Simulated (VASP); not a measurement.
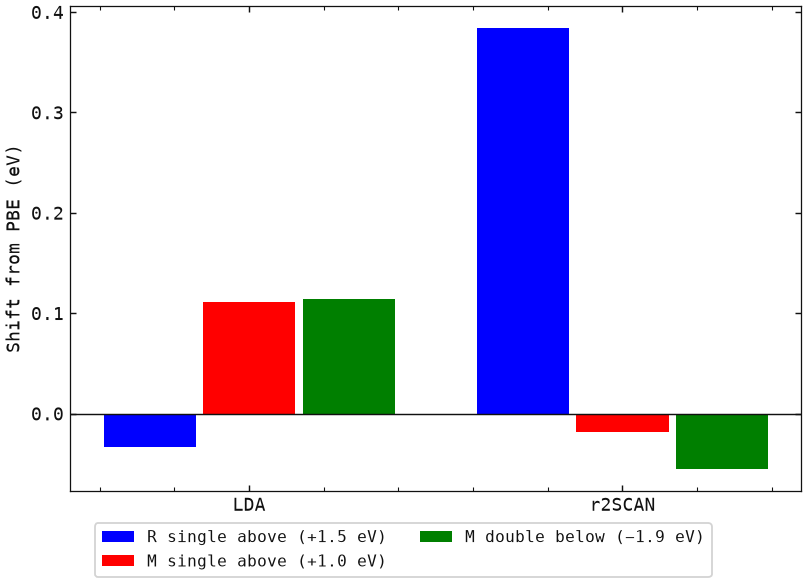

Levels near the Fermi level of CsCl-type AuZn, space group Pm-3m (No. 221), 2 atoms in the cell (cubic a = 3.147 Å), a metal, by three methods on one cell, as shifts from PBE. Each level is counted from the Fermi level of its run and named by k point, degeneracy (spin aside) and side; the legend gives its PBE energy. The cell is at 5 GPa in PBE.

**Which method departs most from PBE, and how?**

r2SCAN: it moves R single above by +0.38 eV, M single above by −0.02 eV and M double below by −0.05 eV. At these levels the other method stays within 0.11 eV of PBE.

| method | R single above (eV) | M single above (eV) | M double below (eV) |
| --- | --- | --- | --- |
| LDA | 1.48 | 1.06 | −1.76 |
| PBE | 1.52 | 0.95 | −1.87 |
| r2SCAN | 1.90 | 0.93 | −1.93 |

Settings. LDA: VASP PAW LDA potentials, release 64 (Au, Zn), 8×8×8 k mesh, 500 eV cutoff, Gaussian smearing of 0.05 eV (VASP). PBE: VASP PAW PBE potentials, release 64 (Au, Zn), 8×8×8 k mesh, 520 eV cutoff, Fermi-Dirac smearing of 0.05 eV (VASP). r2SCAN: VASP PAW PBE potentials, release 64 (Au, Zn), 8×8×8 k mesh, 520 eV cutoff, Fermi-Dirac smearing of 0.05 eV (VASP 6.6.1). No run carries moments or holds spin-orbit coupling.

Spin-orbit coupling is left out, which matters for Au. r2SCAN: the PAW data sets were made with another functional. The Fermi levels are those of this mesh and smearing.

Wall-clock times with 2 atoms in the input: LDA single point, 6.6 s on one MPI rank of Intel Xeon Platinum 8259CL (Skylake/Cascade Lake); PBE single point, 7.3 s on one MPI rank of Intel Xeon Platinum 8559C (Emerald Rapids); r2SCAN single point, 30 s on one MPI rank of Intel Xeon Platinum 8488C (Sapphire Rapids). Launch command: `mpirun -np 1 vasp_std > vasp.out`. This isn't a like-for-like benchmark. The hosts were shared, so the times are rough.
